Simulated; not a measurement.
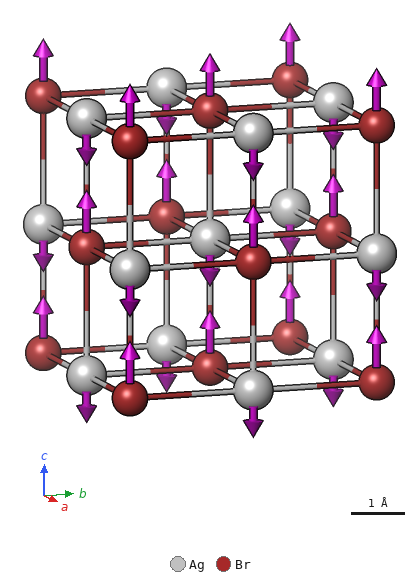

The lowest optical mode of solid AgBr relaxed at 50 GPa, space group Fm-3m (No. 225), at the zone centre. The purple arrows are the displacements of the atoms (eigenvector over the root of the mass), of arbitrary overall length and sign. Style: ball-and-stick. Shown: the conventional cell (4 times the calculation's cell), slightly off an axis. Lengths and directions refer to the drawn axes.

These are results of DFT LDA, scalar-relativistic, plane waves, PAW, not measurements.

Input
```yaml
crystal:
  lattice:
    - [0.0, 2.4991610421, 2.4991610421]
    - [2.4991610421, 0.0, 2.4991610421]
    - [2.4991610421, 2.4991610421, 0.0]
  atoms:
    - { symbol: Ag, position: [0.5, 0.5, 0.5] }
    - { symbol: Br, position: [0.0, 0.0, 0.0] }
basis:
  ecutwfc: 420
kpoints:
  mp_grid: { grid: [12, 12, 12] }
hamiltonian:
  xc: lda
scf:
  occupations: { method: gaussian, width: 0.01 }
output:
  eigenvalues: true
phonons:
  method: dfpt
  eigenvectors: true
```

Command:
```bash
dft run input.yaml --threads 1 --pin off --max-ram 1228MiB --backend cpu --events-out ev --progress --plain --runs-dir out
```

Frequencies are those without the non-analytic (LO–TO) term.

Is the structure stable against all modes at this point?

Answer. Yes: this softest mode has a real frequency, and so have all others here. That speaks for this wave vector alone: the rest of the zone isn't judged here. This is the T₁u mode (triply degenerate; one member of the set is drawn) at 222 cm⁻¹, the only optical level, infrared-active by symmetry. The Br sublattice moves against the Ag sublattice, along c; it stretches short Ag–Br bonds (2.50 Å); the kinetic energy is shared as Br 57 %, Ag 43 %.

Cost: the LDA phonon run behind this took 22 s (wall time) on one thread of Intel Xeon Platinum 8259CL (Skylake/Cascade Lake), with a peak memory of 0.59 GiB. The host was shared, and the program was a development build.
